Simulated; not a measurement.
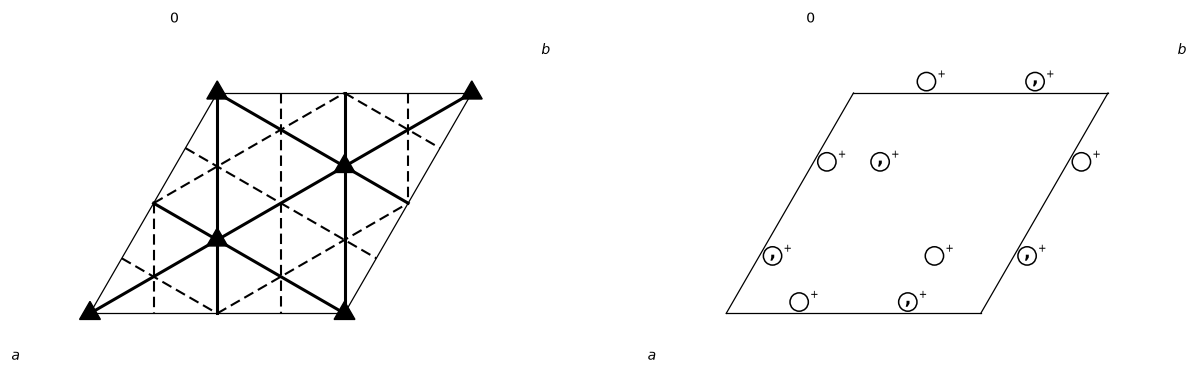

Symmetry elements (left) and general positions (right) of a space group, projected down c, computed from the operations of a computed or model structure of composition BaAlSiH.

Symbols follow the International Tables: origin at the upper left, the third axis towards the viewer; heavy, dashed, dotted, dash-dotted and dash-dot-dot lines are mirror, in-plane glide, out-of-plane glide, diagonal (n; with arrows d) and double (e) glide planes seen edge on; arrows at the rim are 2 (full head) and 2₁ (half head) axes in the plane; the corner sign is a plane parallel to the page; fractions are heights. Handed screw axes carry their printed symbol instead of tails.

A circle is a general position, a comma marks the mirror image, + and − with a fraction give the height (along the projection axis: ½+ is ½ plus the coordinate, − is its negative), and a split circle stands for two positions above each other.

Q: Give the Hermann–Mauguin symbol and number.

A: P3m1, No. 156; primitive trigonal (hexagonal lattice), point group 3m, 6 general positions a cell.

Q: List the elements shown.

A: 3 axes along c at (0, 0), (1/3, 2/3), (2/3, 1/3); mirror planes holding c and [1 2 0] or [2 1 0] or [−1 1 0]; in-plane glide planes holding c and [1 2 0] or [2 1 0] or [−1 1 0]. Heights repeat every half period; positions are (a, b) fractions, modulo 1.

Q: Write the general positions (in any order).

A: x, y, z
−y, x−y, z
−x+y, −x, z
−y, −x, z
−x+y, y, z
x, x−y, z

The PBE fixed-volume relaxation behind this (4 atoms in its input) took 28 s on one thread of Arm Neoverse V1, with a peak memory of 0.38 GiB. Launch command: `dft run input.yaml --threads 1 --pin off --max-ram 2560MiB --backend cpu --events-out ev --progress --plain --runs-dir out`. The host was shared, and the program was a development build.
